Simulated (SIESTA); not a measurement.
**A series of single points on W**

System: W (Im-3m, 1 atom in the cell).
Method: Kohn-Sham DFT of a periodic cell, PBE, PseudoDojo 0.4 standard, converted to PSML, no spin polarisation (SIESTA 5.4.2).

The 7 runs differ only in the geometry, by an even scaling of the cell at fixed fractional positions. The structure derives from an entry of the Crystallography Open Database.

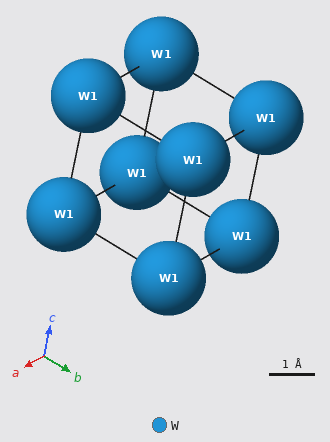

Figure 1. The structure of run 4 (spheres-only view of the cell of the calculation, seen at an oblique angle; atoms are numbered from 1 in the order of the input). An atom can appear more than once, as a periodic image.

**Input of run 4**
```
SystemName                      Tungsten
SystemLabel                     W
NumberOfSpecies                 1
NumberOfAtoms                   1
%block ChemicalSpeciesLabel
  1  74 W
%endblock ChemicalSpeciesLabel
%include structure.fdf

%block kgrid.MonkhorstPack
   12   0   0  0.0
    0  12   0  0.0
    0   0  12  0.0
%endblock kgrid.MonkhorstPack
XC.Functional                   GGA
XC.Authors                      PBE
PAO.BasisSize                   DZP
PAO.EnergyShift                 0.003 Ry
Mesh.Cutoff                     800 Ry
OccupationFunction              FD
ElectronicTemperature           0.05 eV
MaxSCFIterations                120
SCF.MustConverge                false
SCF.Mixer.Method                Pulay
SCF.Mixer.Weight                0.25
SCF.Mixer.History               8
SCF.DM.Tolerance                5.0e-05
SCF.H.Tolerance                 1.0e-03 eV
WriteForces                     true
Charge.Mulliken                 end
%block PAO.Basis
  W 5
  n=5 0 2
    3.045 0.000
  n=6 0 2
    7.641 0.000
  n=5 1 2
    3.655 0.000
  n=6 1 1
    7.641
  n=5 2 2
    6.655 0.000
%endblock PAO.Basis
```

**File structure.fdf of run 4**
```
LatticeConstant                 1.0 Ang
%block LatticeVectors
    -1.5823450000     1.5823450000     1.5823450000
     1.5823450000    -1.5823450000     1.5823450000
     1.5823450000     1.5823450000    -1.5823450000
%endblock LatticeVectors
AtomicCoordinatesFormat         Fractional
%block AtomicCoordinatesAndAtomicSpecies
     0.0000000000     0.0000000000     0.0000000000  1  W
%endblock AtomicCoordinatesAndAtomicSpecies
```

Command:
```bash
siesta < W.fdf > W.out 2>&1
```

Run 3 differs from it as follows:
```diff
-    -1.5823450000     1.5823450000     1.5823450000
-     1.5823450000    -1.5823450000     1.5823450000
-     1.5823450000     1.5823450000    -1.5823450000
+    -1.5717249149     1.5717249149     1.5717249149
+     1.5717249149    -1.5717249149     1.5717249149
+     1.5717249149     1.5717249149    -1.5717249149
```

**Results, with one run withheld**

| run | volume per atom (Å³) | free energy per atom, from the lowest run given (meV) | pressure (GPa) |
| --- | --- | --- | --- |
| 1 | 14.897 | 142.08 | 34.99 |
| 2 | 15.214 | 82.24 | 25.81 |
| 3 | 15.531 | ? | ? |
| 4 | 15.848 | 12.56 | 9.91 |
| 5 | 16.165 | 0.00 | 2.97 |
| 6 | 16.482 | 0.17 | −3.06 |
| 7 | 16.798 | 11.88 | −8.61 |

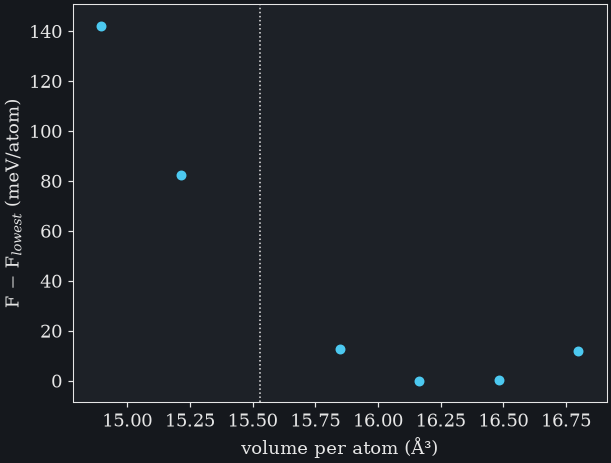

Figure 2. Free energy per atom of the runs given; the dotted line marks run 3.

Estimate the energy of run 3 from the others.

A cubic polynomial in V^(−2/3) (the Birch–Murnaghan form), fitted to the 6 runs given, misses them by at most 0.10 meV per atom. With x = V^(−2/3) − 0.15830 Å⁻², it reads F = 10.908 + 8668.7 x + 1.5156e+06 x² + 2.4508e+05 x³ (meV per atom). At run 3 it gives 39.57 meV per atom, and the run itself gives 39.46. The slope of the fit gives a pressure −dF/dV of 17.43 GPa there, and the run prints 17.49 GPa. The two needn't agree exactly: the fit is approximate, and the printed stress carries an error of its own. The fit has its minimum at 16.318 Å³ per atom, where V d²F/dV² gives 319 GPa: the bulk modulus at this level, since symmetry fixes the shape and the positions.

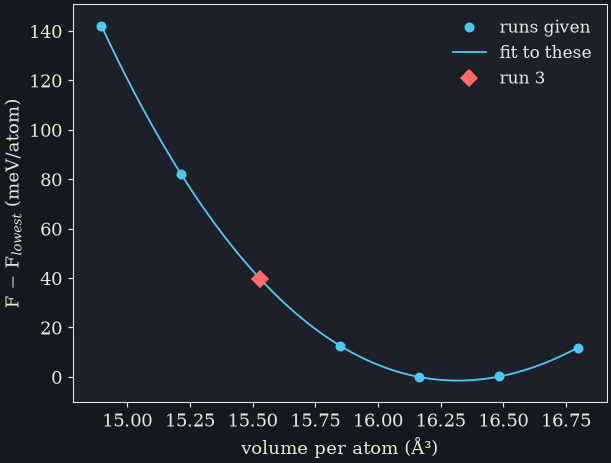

Figure 3. The fit and the withheld run.

**Some lines of the output (run 3)**
```
[...]
outcell: Cell volume (Ang**3)        :     15.5306
stepf: Fermi-Dirac step function
siesta: Etot    =     -2063.326730
siesta: FreeEng =     -2063.329267
        iscf     Eharris(eV)        E_KS(eV)     FreeEng(eV)     dDmax    Ef(eV) dHmax(eV)
siesta: E_KS(eV) =            -2063.6588
siesta: E_KS - E_eggbox =     -2063.6588
siesta: Etot    =     -2063.658781
siesta: FreeEng =     -2063.663777
siesta:         Fermi =      -4.577165
siesta: Cell volume =         15.530649 Ang**3
    Orbital volume contribution        =           1.166078 eV
```

Notes: Points of doubt noted for this run: mulliken charges of long orbitals. Spin–orbit coupling is left out, which matters for W. With a small basis of atomic orbitals these values can differ much from converged plane-wave results.

Cost: 7 timed runs behind this (PBE single point) took 29 to 39 s of wall time each (median 31 s), on one thread of Arm Neoverse V2. Launch command of the longest: `siesta W.fdf > W.out 2>&1`. The hosts were shared with other jobs, which can slow a run.
